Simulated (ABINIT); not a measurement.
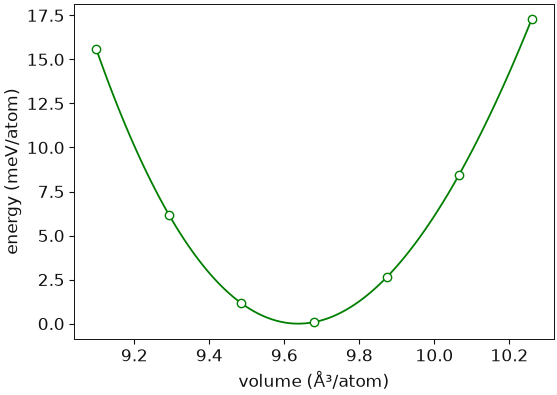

The figure shows the energy against volume.

Method: plane-wave DFT, no spin polarisation; energies at scaled volumes of the given cell, shape and fractions fixed, counted from the fit's minimum, third-order Birch-Murnaghan fit (ABINIT 10.8.3). Level: PBE.

Question: For which of these solids was it computed?
A. CsH, Pm-3m (No. 221)
B. MgB₂, P6/mmm (No. 191)
C. Cd, Im-3m (No. 229)

Answer: B, MgB₂: energy from 0.09 meV/atom to 17.28 meV/atom, V0 9.637 Å³/atom, B0 152 GPa. The others give: CsH, energy from −0.01 meV/atom to 11.41 meV/atom, V0 28.9 Å³/atom, B0 11.9 GPa; Cd, energy from 0.09 meV/atom to 24.39 meV/atom, V0 23.46 Å³/atom, B0 33.1 GPa.

For Cd, limits of the calculation: pressures at fixed basis lie under the slope of the energies.

For CsH, limits of the calculation: pressures at fixed basis lie under the slope of the energies.

For MgB₂, limits of the calculation: cutoff too low for stress; pressures at fixed basis lie under the slope of the energies; the cutoff is too low for a sound stress, which is left out; the atomic fractions, and in a volume scan the shape, are frozen while scaling, which makes layered, chain and framework solids too stiff.

Cost: 3 timed runs behind this (PBE equation of state) took 57 to 80 s of wall time each, on one thread of Arm Neoverse V1 or Arm Neoverse V2. Launch command: `abinit run.abi > log 2>&1`. The hosts were shared with other jobs, which can slow a run.
